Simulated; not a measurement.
**CsAu: 8 runs along one coordinate**

System: CsAu (2 atoms in the cell).
Method: DFT, PBEsol, all-electron PAW with datasets made for the crystal, scalar-relativistic, no spin polarisation.

The 8 runs differ only in the geometry, by an even scaling of the cell at fixed fractional positions. The structure derives from an entry of the Crystallography Open Database.

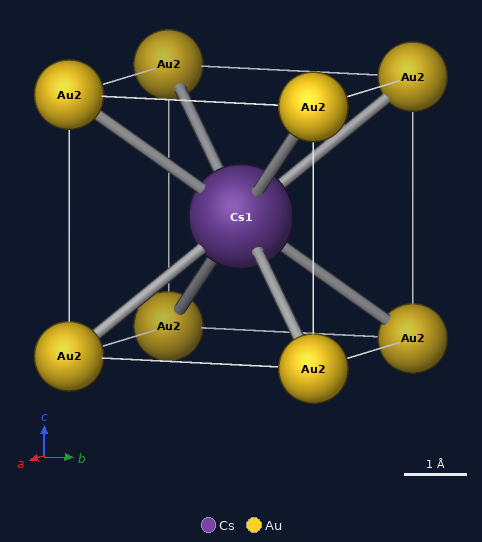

Figure 1. The structure of run 5 (ball-and-stick view of the cell of the calculation, seen slightly off an axis; atoms are numbered from 1 in the order of the input).

### Input of run 5
```yaml
crystal:
  lattice:
    - [4.2721462833, 0.0, 0.0]
    - [0.0, 4.2721462833, 0.0]
    - [0.0, 0.0, 4.2721462833]
  atoms:
    - { symbol: Cs, position: [0.5, 0.5, 0.5] }
    - { symbol: Au, position: [0.0, 0.0, 0.0] }
kpoints:
  mp_grid: { grid: [10, 10, 10] }
scf:
  occupations: { method: fermi_dirac, width: 0.05 }
hamiltonian:
  xc: pbesol
  pseudopotentials: { kind: all_electron, datasets: crystal }
output:
  forces: true
  stress: true
  eigenvalues: true
  efg: { contact_densities: true }
```

Command:
```bash
dft run input.yaml --threads 1 --pin off --max-ram 3072MiB --backend cpu --events-out ev --progress --plain --runs-dir out
```

Run 2 differs from it as follows:
```diff
-    - [4.2721462833, 0.0, 0.0]
-    - [0.0, 4.2721462833, 0.0]
-    - [0.0, 0.0, 4.2721462833]
+    - [4.200452405, 0.0, 0.0]
+    - [0.0, 4.200452405, 0.0]
+    - [0.0, 0.0, 4.200452405]
```

### Results, with one run withheld

```tsv
run	volume per atom (Å³)	free energy per atom, from the lowest run given (meV)	pressure (GPa)
1	36.284	0.00	−0.10
2	37.056	?	?
3	37.828	3.69	−0.64
4	38.214	5.37	−0.75
5	38.986	9.51	−0.96
6	39.372	11.93	−1.05
7	40.144	17.41	−1.22
8	40.916	23.64	−1.36
```

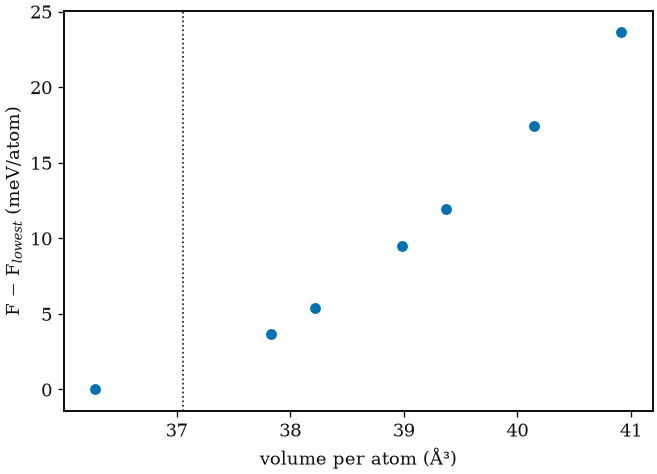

Figure 2. Free energy per atom of the runs given; the dotted line marks run 2.

Fit the runs given and predict run 2.

A cubic polynomial in V^(−2/3) (the Birch–Murnaghan form), fitted to the 7 runs given, misses them by under 0.01 meV per atom. With x = V^(−2/3) − 0.08729 Å⁻², it reads F = 8.281 − 3766.5 x + 4.1076e+05 x² + 3.0519e+06 x³ (meV per atom). At run 2 it gives 1.20 meV per atom, and the run itself gives 1.20. The slope of the fit gives a pressure −dF/dV of −0.39 GPa there, and the run prints −0.39 GPa. The fit has no minimum inside this range.

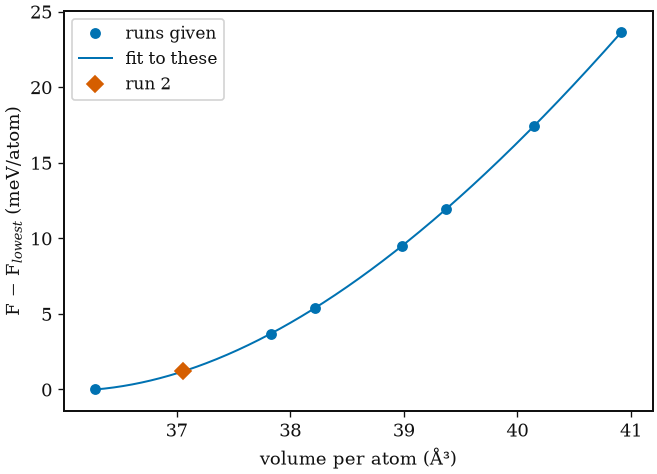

Figure 3. The fit and the withheld run.

### Output, shortened to warnings, some set-up lines, iterations and results (run 2)
```
Basis set: ecut = 240 eV, 619 PW (Γ), exchange–correlation on 48×48×48 points (8 copies of the dense FFT grid, shifted against one another)
Symmetry: 48 space group operations
k-points: 56 of 1000
Initial density: superposition of atomic densities (neutral atoms: chi_scale 0, normalization atom)
[...]
SCF iter   1: F=—  HF=-728883.796504 eV  |F-HF|=—  |Δ(HF+E_count)|=         —  Δρ=2.95e-2  dr2=6.08e-1  ethr=3.18e-3  ⟨swp⟩=3.7  Hψ=4546  notcnv=0
SCF iter   2: F=—  HF=-728883.693672 eV  |F-HF|=—  |Δ(HF+E_count)|=   1.03e-1  Δρ=1.40e-2  dr2=1.62e-1  ethr=3.04e-3  ⟨swp⟩=2.1  Hψ=1571  notcnv=0
SCF iter   3: F=—  HF=-728883.628152 eV  |F-HF|=—  |Δ(HF+E_count)|=   6.55e-2  Δρ=2.40e-3  dr2=1.01e-2  ethr=4.87e-5  ⟨swp⟩=2.5  Hψ=3654  notcnv=0  defer=3
SCF iter   4: F=—  HF=-728883.626812 eV  |F-HF|=—  |Δ(HF+E_count)|=   1.34e-3  Δρ=1.40e-3  dr2=3.50e-3  ethr=4.87e-5  ⟨swp⟩=3.0  Hψ=1444  notcnv=0  defer=2
SCF iter   5: F=—  HF=-728883.626492 eV  |F-HF|=—  |Δ(HF+E_count)|=   3.20e-4  Δρ=7.75e-4  dr2=5.22e-4  ethr=1.75e-5  ⟨swp⟩=3.1  Hψ=1837  notcnv=0  defer=2
SCF iter   6: F=—  HF=-728883.626513 eV  |F-HF|=—  |Δ(HF+E_count)|=   2.16e-5  Δρ=1.23e-4  dr2=1.47e-5  ethr=2.61e-6  ⟨swp⟩=3.0  Hψ=1880  notcnv=0  defer=1
SCF iter   7: F=—  HF=-728883.626522 eV  |F-HF|=—  |Δ(HF+E_count)|=   8.78e-6  Δρ=4.87e-5  dr2=2.19e-6  ethr=7.37e-8  ⟨swp⟩=3.1  Hψ=1726  notcnv=0  defer=1
SCF iter   8: F=—  HF=-728883.626523 eV  |F-HF|=—  |Δ(HF+E_count)|=   1.26e-6  Δρ=1.07e-5  dr2=7.93e-8  ethr=1.09e-8  ⟨swp⟩=3.0  Hψ=1611  notcnv=0  defer=1
SCF iter   9: F=-728883.626523 eV  HF=-728883.626523 eV  |F-HF|=1.16e-10  |Δ(HF+E_count)|=   6.33e-8  Δρ=2.44e-6  dr2=6.57e-9  ethr=3.96e-10  ⟨swp⟩=3.4  Hψ=1844  notcnv=0  …
SCF 1 converged in 9 iterations: F = -728883.626523 eV  dr2 = 6.57e-9
  Residual-converged pass: ⟨swp⟩=4.0  Hψ=2069  notcnv=0  max |occ|·‖R‖ = 5.3e-6 eV (tolerance 5.3e-6 eV)  dr2=6.56e-9  dr2_onsite=8.39e-9  max |Δocc| = 4.0e-9
SCF converged after 9 iterations
Free energy (F): -728883.626523 eV
Harris-Foulkes:  -728883.626523 eV  (|F-HF|=1.16e-10)
Internal energy: -728883.626523 eV  (E = F + TS)
E sigma→0 (E₀):  -728883.626523 eV
Entropy (-TS):   -0.000001 eV (-0.000 meV/atom)
Past the cutoff: the bands carry plane waves up to 1.75 times it, of which those up to 1.5 times it add -0.000630 eV an atom, each by itself; the spheres take 0.000611 eV an atom off the energy for waves past 1.75 times it
By the cutoff:   a pressure is off by up to 0.007 GPa (1.2 times the spheres' own share and the shells' term, over an atom's volume, and 0.004 GPa: a bound that held against runs at twice the plane waves)
Past the cutoffs: a stress includes 0.0016 GPa for waves and charges beyond them, in addition to the slope of what the spheres take
In the spheres:  the bands' charges fall short by 2.8e-6 e at most (sound up to 1e-3), those of shells solved beside the bands by 3.9e-7 e (sound up to 5e-4)
Fermi energy:    10.564309 eV
--- Per-component energies (eV) ---
  E_band       = 85.679944
  E_kinetic    = 340.038881
  E_local      = -2998.173960  (includes V_loc(G=0)·N_el)
  E_nonlocal   = 271.790887
  E_hartree    = 1429.666795
  E_xc         = -203.207105
  E_vxc        = -248.405259  (∫ρ·V_xc dr)
  E_paw        = -732416.262699  (= ΣΔE_a)
  E_vpaw       = -7451.099753  (= ΣTr[D̂ρ^β])
  E_ewald      = -2619.677752
  E_smearing   = -0.000001  (= −TS)
  E_closure    = 7312.198430  (closes the sum)
  Σ components = -728883.626523   (vs F -728883.626523, Δ=0.00e0)
  The terms above E_closure are by the made datasets' own strengths, without shells solved beside the bands.
--- Forces (eV/Å), atoms counted from 1 ---
  atom   1  Cs     0.00000000    -0.00000000    -0.00000000
  atom   2  Au    -0.00000000     0.00000000     0.00000000
  max |Σ_I F_I| component: 2.83e-30 eV/Å
--- Stress (GPa, compression-positive) ---
       -0.388851       0.000000       0.000000
        0.000000      -0.388851       0.000000
        0.000000       0.000000      -0.388851
  P = ⅓ Tr σ = -0.3889 GPa (-3.889 kbar)
  It holds what live shells' own plane waves past their cutoff add
--- PAW observables at the nuclei: V_zz in 10²¹ V/m², potentials from the cell's mean, atoms counted from 1 ---
  atom   1  Cs V_zz =    -0.000000   η = 0.0000   by run symmetry: forbidden
            electrostatic potential = -9374.543888 V   contact ρ = 1897679.553596 e/Å³
  atom   2  Au V_zz =    -0.000000   η = 0.0000   by run symmetry: forbidden
[...]
```

The program warns: the field gradients leave out spin–orbit coupling. Spin–orbit coupling is left out, which matters for Au.

Run times: 8 timed runs behind this (inputs of 2 atoms) took 8.1 to 11 s of wall time each (median 9 s), on one thread of Arm Neoverse V2. The hosts were shared with other jobs. The program was a development build.
